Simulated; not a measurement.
System: WC, space group Fm-3m (No. 225).

Structure:
```
CELL_PARAMETERS angstrom
4.36483 0.00000 0.00000
0.00000 -4.36483 0.00000
0.00000 0.00000 -4.36483
ATOMIC_POSITIONS crystal
W 0.00000 0.00000 0.00000
W 0.50000 0.50000 0.00000
W 0.50000 0.00000 0.50000
W 0.00000 0.50000 0.50000
C 0.50000 0.00000 0.00000
C 0.00000 0.50000 0.00000
C 0.00000 0.00000 0.50000
C 0.50000 0.50000 0.50000
```

How it was computed, with an electronic-structure code: one atom of a crystal moved along a line, all else fixed, by plane-wave density functional theory with PAW datasets, free energies less that of the undisturbed cell; scalar-relativistic. Level: r2SCAN, no spin polarisation.

- wave cutoff: 500 eV
- k mesh: 14×14×14
- occupations: Gaussian
- smearing width: 0.15 eV
- k shift: (0, 0, 0) (mesh steps)
- start: relaxed
- moved atom: 1
- direction: (−1, 0, 0) (Cartesian unit vector)

Describe the result: the energy change and force along the direction (sum over moved atoms) against displacement. The displacement takes the values −0.300, −0.150, 0.000, 0.225 Å.

The energy rises on both sides of the starting structure, which is therefore a minimum along this path. The energy change is 0.4736 eV/cell at displacement −0.300 Å and 0.2028 eV/cell at 0.225 Å; the lowest computed point is at displacement 0.000 Å (0.0000 eV/cell), and no other minimum shows among the points. The force along the direction (sum over moved atoms) falls from 4.76 eV/Å at displacement −0.300 Å to −2.58 eV/Å at 0.225 Å, and changes sign near 0.00 Å.

```
displacement (Å)  energy change (eV/cell)  force along the direction (sum over moved atoms) (eV/Å)
          -0.300                   0.4736                                                     4.76
          -0.150                   0.0678                                                     1.14
           0.000                   0.0000                                                     0.00
           0.225                   0.2028                                                    -2.58
```

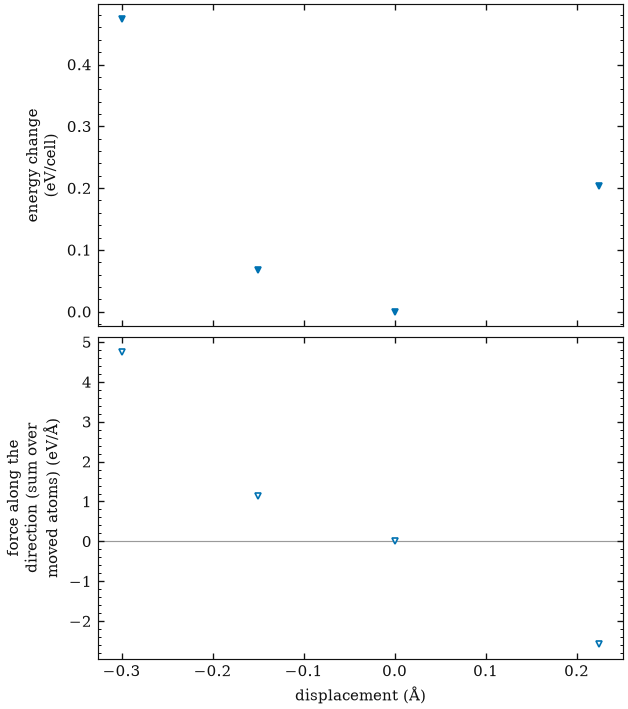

Cost: 4 of the runs behind this (r2SCAN single point; inputs of 8 atoms) took 72 s to 6.5 min of wall time each, on one thread of Intel Xeon at 2.5 GHz (Skylake/Cascade Lake). Launch command: `dft run input.yaml --threads 1 --pin off --max-ram 2560MiB --backend cpu --events-out ev --progress --plain --runs-dir out`. The hosts were shared, so the times are rough. The program was a development build.
